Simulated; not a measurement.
Run report: Ti, geometry relaxation (part 2 of 2)

The same run, continued: Ti (slab, 7 atoms in the cell); DFT PBE, scalar-relativistic, plane waves, PAW, no spin polarisation; cutoff 420 eV, 11×11×1 k-mesh, Gaussian smearing of 0.1 eV. The structure derives from an entry of the Crystallography Open Database. It belongs to a series of runs on one base structure; here: (1 0 0) slab, atoms relaxed.

Geometry of the input (Å; fractional positions):
```
3.2555  0.0000  0.0000
0.0000  3.2555  0.0000
0.0000  0.0000  24.7665
Ti 0.5000  0.5000  0.3028
Ti 0.0000  0.0000  0.3686
Ti 0.5000  0.5000  0.4343
Ti 0.0000  0.0000  0.5000
Ti 0.5000  0.5000  0.5657
Ti 0.0000  0.0000  0.6314
Ti 0.5000  0.5000  0.6972
```

```
WARN: The output density's exchange-correlation potential varies sharply where the density is thin. Do not read a vacuum level from v_tot or v_xc, or from such a field of the output density. On a cell that repeats whose density bears no net charge and no dipole along the vacuum's axis use v_es (v_loc + v_h of the components); under efield.dipole_correction with no amplitude use v_es + v_field, which holds any external_charges[].barrier, or the levels of the report's work_function block, which leave it out; under a non-zero efield.amplitude the vacuum is tilted and has no level; on a cell that repeats and bears such a dipole with no correction it is tilted too, and efield.dipole_correction with no amplitude gives each side of its ramp a level where efield: is served; in a cell that repeats whose density bears a net charge (total_charge, or a fill off its count) it is curved and has none; of a slab under crystal.periodic whose density bears no net charge use v_es, which has a level on each side, short of where the two are joined; of another it falls or rises all the way out and has none; of a slab beside external_charges read slab_vacuum_level instead, which it has where they leave it neutral. The grid or the basis barely resolves most such structure, and the values can differ between equally converged runs; as a rule a tighter scf.convergence.dr2_threshold does not remove it. Where the density itself ripples (under the LDA too) a higher basis.ecutwfc lessens it. The files hold the spikes' plane waves up to the density's cutoff. Files: v_tot_of_output_density and the like, and their columns of v_z.tsv (output.write_potential); v_xc_of_output_density and the like, and their columns of v_comp_z.tsv (output.write_potential_components). Measured: with its Gaussian average of σ = 0.25 Å subtracted twice, the exchange-correlation potential is over 0.1 eV at 1120 of the grid points where the equally averaged density (valence and model cores) is under 1e-3 e/Å³, and 1.32 eV at the most among them, at an averaged density of 8.5e-8 e/Å³. The input density's (outcome.potential() and, of a run that writes arrays, v_tot and v_xc) is over 0.1 eV, so measured, at 144 points of its own thin density, 0.140 eV at the most. See output.write_potential in the manual, Limitations
SCF converged after 7 iterations
Free energy (F): -17494.829080 eV
Harris-Foulkes:  -17494.829080 eV  (|F-HF|=3.08e-8)
Internal energy: -17494.747956 eV  (E = F + TS)
E sigma→0 (E₀):  -17494.788518 eV
Entropy (-TS):   -0.081124 eV (-11.589 meV/atom)
Fermi energy:    4.446860 eV
Dipole field:    D = 0.000001 V/Å  (p = 0.000001 e·Å, saw-weighted, corrected)
Work function:   Φ+ = 3.2328 eV   Φ− = 3.2329 eV
Levels:          The Fermi level and band energies are counted from a zero that moves with the ramp; work functions are not
--- Per-component energies (eV) ---
  E_band       = -1830.533742
  E_kinetic    = 1904.114286
  E_local      = -80594.522740  (includes V_loc(G=0)·N_el)
  E_nonlocal   = 61.093873
  E_hartree    = 39423.461839
  E_xc         = -678.773612
  E_vxc        = -848.825010  (∫ρ·V_xc dr)
  E_paw        = -7335.019720  (= ΣΔE_a)
  E_vpaw       = -1199.300272  (= ΣTr[D̂ρ^β])
  E_aug_tail   = 0.000879  (compensation charges beyond the density's cutoff)
  E_efield     = 0.000000  (sawtooth field / dipole correction)
  E_vefield    = 0.000000  (∫n·V_field dr)
  E_ewald      = 29724.897239
  E_smearing   = -0.081124  (= −TS)
  E_closure    = -0.000000  (closes the sum)
  Σ components = -17494.829080   (vs F -17494.829080, Δ=0.00e0)
--- Forces (eV/Å), atoms counted from 1 ---
  atom   1  Ti     0.00000000     0.00000000     0.00249416
  atom   2  Ti    -0.00000000     0.00000000     0.00512235
  atom   3  Ti    -0.00000000     0.00000000    -0.01694204
  atom   4  Ti     0.00000000     0.00000000    -0.00000061
  atom   5  Ti     0.00000000     0.00000000     0.01694193
  atom   6  Ti     0.00000000     0.00000000    -0.00512155
  atom   7  Ti     0.00000000     0.00000000    -0.00249423
  max |Σ_I F_I| component: 1.31e-9 eV/Å
--- Band table (eV; the first three rows and the last of 21) ---
  k-point 0: bands = ["-52.4735", "-52.4735", "-51.9960", "-51.9256", "-51.8494", "-51.7675", "-51.7609", "-28.8486", "-28.8484", "-28.6620", "-28.6620", "-28.6618", "-28.6618", "-28.3579", "-28.3054", "-28.3054", "-28.3009", "-28.1798", "-28.1798", "-28.1752", "-28.0364", "-28.0364", "-28.0192", "-27.9216", "-27.9073", "-27.9073", "-27.8733", "-27.8733", "-1.2154", "-0.4698", "0.5688", "1.6854", "2.4216", "2.4454", "2.5160", "2.6765", "2.7562", "3.4432", "4.3923", "4.7101", "4.7244", "5.4174", "5.4174", "5.4210", "5.4210", "5.4535", "5.4535", "5.4712", "5.4819", "5.6378", "5.6848"]
  k-point 1: bands = ["-52.4721", "-52.4721", "-51.9914", "-51.9231", "-51.8498", "-51.7689", "-51.7632", "-28.8507", "-28.8504", "-28.6742", "-28.6741", "-28.6584", "-28.6583", "-28.3605", "-28.3523", "-28.2972", "-28.2620", "-28.2356", "-28.1757", "-28.1188", "-28.0833", "-28.0375", "-27.9737", "-27.9480", "-27.9125", "-27.8895", "-27.8859", "-27.8810", "-1.0761", "-0.3400", "0.6798", "1.7672", "2.4876", "2.5238", "2.5761", "2.7338", "2.8255", "3.4658", "4.3306", "4.7078", "4.7302", "5.1641", "5.1659", "5.2520", "5.3260", "5.3751", "5.4171", "5.5032", "5.5203", "5.6228", "5.7431"]
  k-point 2: bands = ["-52.4683", "-52.4683", "-51.9783", "-51.9162", "-51.8517", "-51.7732", "-51.7696", "-28.8566", "-28.8563", "-28.7061", "-28.7058", "-28.6489", "-28.6488", "-28.3985", "-28.3857", "-28.2732", "-28.2620", "-28.2549", "-28.1637", "-28.1111", "-28.0865", "-28.0410", "-27.9659", "-27.9415", "-27.9276", "-27.9099", "-27.9032", "-27.8820", "-0.6712", "0.0331", "0.9878", "1.9669", "2.6274", "2.6872", "2.7492", "2.8030", "3.0841", "3.6086", "4.2555", "4.6098", "4.7171", "4.8329", "4.8881", "5.0584", "5.0695", "5.1727", "5.3177", "5.5572", "5.6311", "5.6653", "5.6750"]
  k-point 20: bands = ["-52.4460", "-52.4460", "-51.8888", "-51.8824", "-51.8781", "-51.7817", "-51.7816", "-28.8205", "-28.8200", "-28.8026", "-28.8013", "-28.7919", "-28.7911", "-28.4930", "-28.4906", "-28.3389", "-28.3206", "-28.2265", "-28.1810", "-28.1419", "-28.1225", "-28.1087", "-28.0770", "-28.0695", "-27.9495", "-27.9478", "-27.8966", "-27.8897", "2.1898", "2.2719", "2.7938", "2.8617", "3.5000", "3.5125", "3.7208", "3.7960", "3.8462", "3.8738", "3.8970", "3.9676", "3.9824", "4.0633", "4.0964", "4.2248", "4.2777", "4.8879", "4.9143", "6.2674", "6.2789", "6.3385", "6.3673"]
--- Relaxed structure (4 steps of the walk, 4 accepted, 0 SCFs on fresh bases) ---
  F+E_penalty+E_count = -17494.82907991 eV   max|allowed force component| = 1.694e-2 eV/Å
  atoms:
    - { symbol: Ti, position: [0.5, 0.5, 0.30735221736220075] }
    - { symbol: Ti, position: [-2.1062247995072082e-35, 0.0, 0.3688963758792605] }
    - { symbol: Ti, position: [0.5, 0.5, 0.4338871752683099] }
    - { symbol: Ti, position: [-2.1986609976047033e-35, 0.0, 0.5000000060240424] }
    - { symbol: Ti, position: [0.5, 0.5, 0.5661128244352225] }
    - { symbol: Ti, position: [-5.156619336724545e-35, 0.0, 0.631103618764167] }
    - { symbol: Ti, position: [0.5, 0.5, 0.6926477822667968] }
```

## Trajectory as extended XYZ (Å, eV, eV/Å), 4 frames, from step=1 to step=4
```
7
Lattice="3.2555 0.0000 0.0000 0.0000 3.2555 0.0000 0.0000 0.0000 24.7665" Properties=species:S:1:pos:R:3:forces:R:3 step=1 energy=-17494.77727
Ti    1.6278    1.6278    7.5000    0.0000   0.0000   0.4712
Ti    0.0000    0.0000    9.1278    0.0000   0.0000  -0.4109
Ti    1.6278    1.6278   10.7555    0.0000   0.0000  -0.0334
Ti    0.0000    0.0000   12.3833    0.0000   0.0000   0.0000
Ti    1.6278    1.6278   14.0110    0.0000   0.0000   0.0334
Ti    0.0000    0.0000   15.6388    0.0000   0.0000   0.4109
Ti    1.6278    1.6278   17.2665    0.0000   0.0000  -0.4712
7
Lattice="3.2555 0.0000 0.0000 0.0000 3.2555 0.0000 0.0000 0.0000 24.7665" Properties=species:S:1:pos:R:3:forces:R:3 step=2 energy=-17494.80632
Ti    1.6278    1.6278    7.6729    0.0000   0.0000  -0.3282
Ti    0.0000    0.0000    9.1320    0.0000   0.0000   0.3621
Ti    1.6278    1.6278   10.7599    0.0000   0.0000  -0.0907
Ti    0.0000    0.0000   12.3833    0.0000   0.0000   0.0000
Ti    1.6278    1.6278   14.0066    0.0000   0.0000   0.0907
Ti    0.0000    0.0000   15.6345    0.0000   0.0000  -0.3621
Ti    1.6278    1.6278   17.0936    0.0000   0.0000   0.3282
7
Lattice="3.2555 0.0000 0.0000 0.0000 3.2555 0.0000 0.0000 0.0000 24.7665" Properties=species:S:1:pos:R:3:forces:R:3 step=3 energy=-17494.82876
Ti    1.6278    1.6278    7.6096    0.0000   0.0000   0.0083
Ti    0.0000    0.0000    9.1351    0.0000   0.0000   0.0138
Ti    1.6278    1.6278   10.7508    0.0000   0.0000  -0.0378
Ti    0.0000    0.0000   12.3833    0.0000   0.0000   0.0000
Ti    1.6278    1.6278   14.0157    0.0000   0.0000   0.0378
Ti    0.0000    0.0000   15.6314    0.0000   0.0000  -0.0138
Ti    1.6278    1.6278   17.1570    0.0000   0.0000  -0.0083
7
Lattice="3.2555 0.0000 0.0000 0.0000 3.2555 0.0000 0.0000 0.0000 24.7665" Properties=species:S:1:pos:R:3:forces:R:3 step=4 energy=-17494.82908
Ti    1.6278    1.6278    7.6120    0.0000   0.0000   0.0025
Ti    0.0000    0.0000    9.1363    0.0000   0.0000   0.0051
Ti    1.6278    1.6278   10.7459    0.0000   0.0000  -0.0169
Ti    0.0000    0.0000   12.3833    0.0000   0.0000   0.0000
Ti    1.6278    1.6278   14.0206    0.0000   0.0000   0.0169
Ti    0.0000    0.0000   15.6302    0.0000   0.0000  -0.0051
Ti    1.6278    1.6278   17.1545    0.0000   0.0000  -0.0025
```

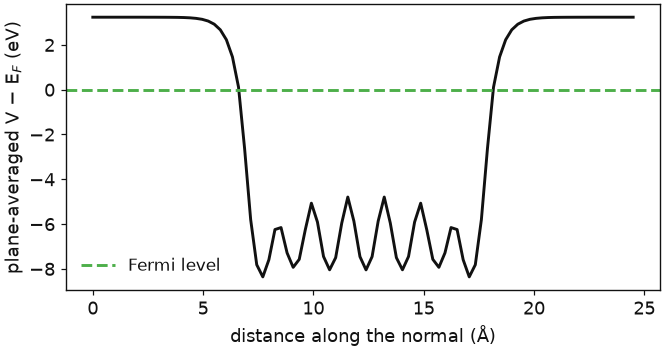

**Figure 1.** Plane average of the electrostatic potential energy of an electron across the cell, from the Fermi level. The vacuum level lies 3.23 eV above the Fermi level.

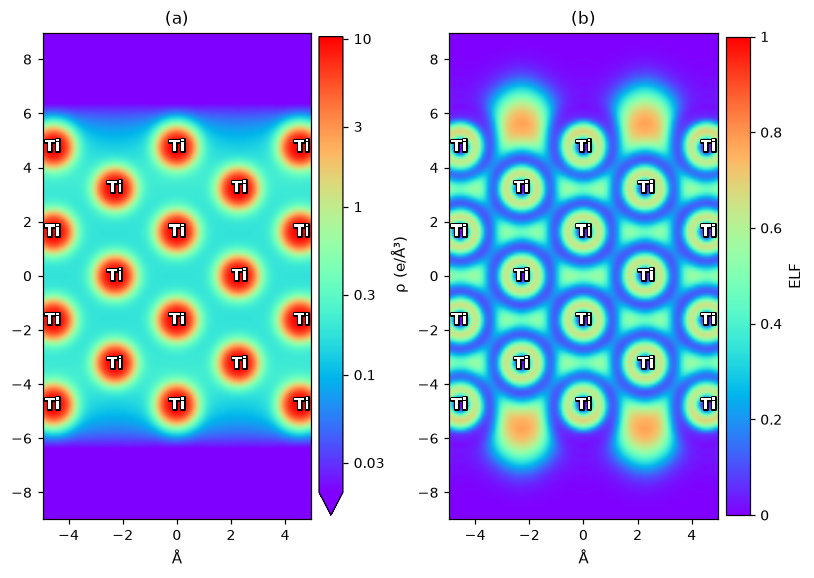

**Figure 2.** (a) valence pseudo-density; (b) electron localisation function on the (11̄0) plane of the calculation cell, a cut from vacuum to vacuum. Ti–Ti (2.76 Å): ρ at the midpoint is about 0.21 e/Å³; the ELF is about 0.20 at the midpoint; no localised pair between them. Ti–Ti (2.81 Å): ρ at the midpoint is about 0.19 e/Å³; the ELF is about 0.20 at the midpoint (no localised pair between them). The density dies away to nearly zero in the vacuum. The strong features right at Ti lie inside the PAW spheres (semicore, d or f shells) and say nothing about bonding. The plotted fields are those of the smooth pseudo-waves, so they aren't physical inside the PAW spheres.

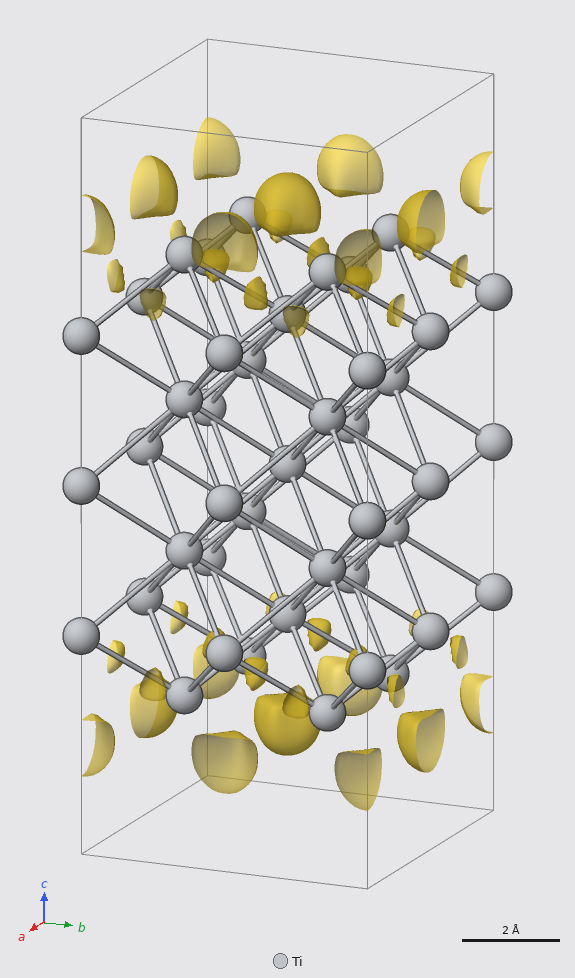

**Figure 3.** Isosurface of the electron localisation function at 0.65 (yellow), seen slightly off an axis. Only the valence region is drawn (cores and ρ < 0.01 e/Å³ removed). Sticks mark near contacts. Along the contacts the grid gives the following. Ti–Ti (2.76 Å): the ELF is about 0.20 at the midpoint (no localised pair between them). Ti–Ti (2.81 Å): the ELF is about 0.20 at the midpoint; no shared electron pair.

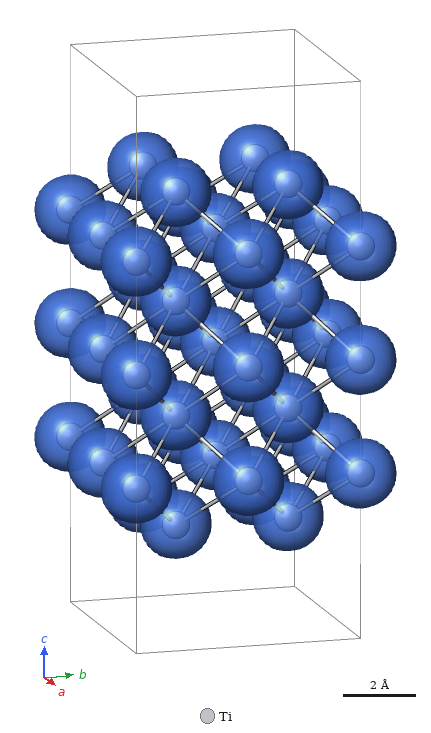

**Figure 4.** Isosurface of the valence charge density (pseudo) at 0.4 e/Å³ (blue), seen slightly off an axis. Sticks mark near contacts. At this value the density breaks into separate islands; it holds about 75 % of the electrons treated as valence (semicore included). It is pinched off along the Ti–Ti (2.76 Å) and Ti–Ti (2.81 Å) contacts. On the grid the lowest density along these lines, outside the cores, is 0.21 e/Å³ (Ti–Ti, 2.76 Å) and 0.19 e/Å³ (Ti–Ti, 2.81 Å).

## Results in brief

| quantity | value |
| --- | --- |
| outcome | converged |
| electrons treated | 84 |
| free energy | −17494.8291 eV |
| work function, top face | 3.23 eV |
| work function, bottom face | 3.23 eV |
| Fermi energy | 4.447 eV |
| gap on the k-point mesh | none (metallic) |
| final volume | 262.48 Å³ |
| work function (upper face) | 3.23 eV |
| largest force (length of the vector) at the end | 0.017 eV/Å |
| hardware | 1 thread of Intel Xeon @ 2.70GHz, 189 GiB of memory available, shared host |
| wall time | 2.9 min |
| peak memory | 0.57 GiB |

The program warns: the exchange-correlation potential is rough where the density is thin.
